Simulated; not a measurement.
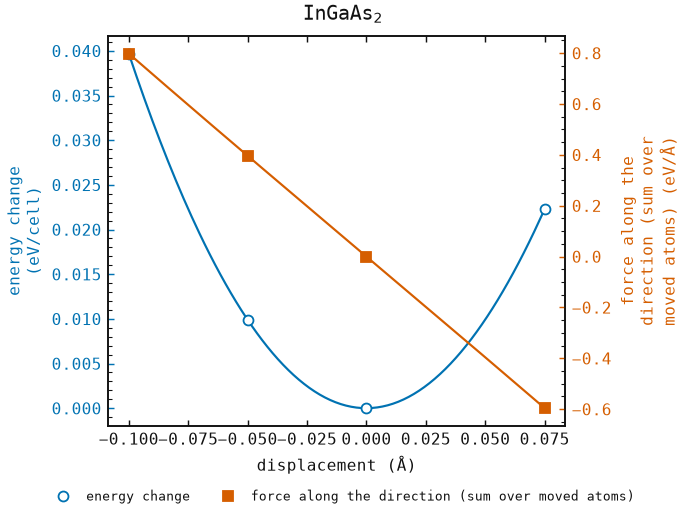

Plotted: energy change and force along the direction (sum over moved atoms) against displacement for InGaAs₂, space group P-4m2 (No. 115).

Starting cell:
```yaml
crystal:
  lattice:
    - [4.22500, 0.00000, 0.00000]
    - [0.00000, 4.22500, 0.00000]
    - [0.00000, 0.00000, 5.96215]
  atoms:
    - { symbol: In, position: [0.00000, 0.00000, 0.50000] }
    - { symbol: Ga, position: [0.50000, 0.50000, 0.00000] }
    - { symbol: As, position: [0.50000, 0.00000, 0.76848] }
    - { symbol: As, position: [0.00000, 0.50000, 0.23153] }
```

Method: all atoms of one element of a crystal moved along a line, all else fixed, by plane-wave density functional theory with PAW datasets, free energies less that of the undisturbed cell; scalar-relativistic. Level: PBEsol, no spin polarisation.

wave cutoff 420 eV; k mesh 12×12×8; occupations Gaussian; smearing width 0.15 eV; k shift (0, 0, 0) (mesh steps); start as given; moved element In; direction (−0.5005, −0.5005, −0.7063) (Cartesian unit vector).

Is the given structure stable along this path?

Yes: the energy rises on both sides of the starting structure, which is therefore a minimum along this path.

What does the force along the direction (sum over moved atoms) do across the range?

It falls from 0.80 eV/Å at displacement −0.100 Å to −0.60 eV/Å at 0.075 Å, and changes sign near 0.000 Å.

Caveats: reference crystal is not relaxed.

Cost: 4 of the runs behind this (PBEsol single point; inputs of 4 atoms) needed 14 s to 4.7 min of wall time each, on 1 to 2 threads of Intel Xeon Platinum 8488C (Sapphire Rapids) or Intel Xeon at 2.7 GHz. Launch command of the longest: `dft run input.yaml --threads 1 --pin off --max-ram 2560MiB --backend cpu --events-out ev --progress --plain --runs-dir out`. The hosts were shared with other jobs. The program was a development build.
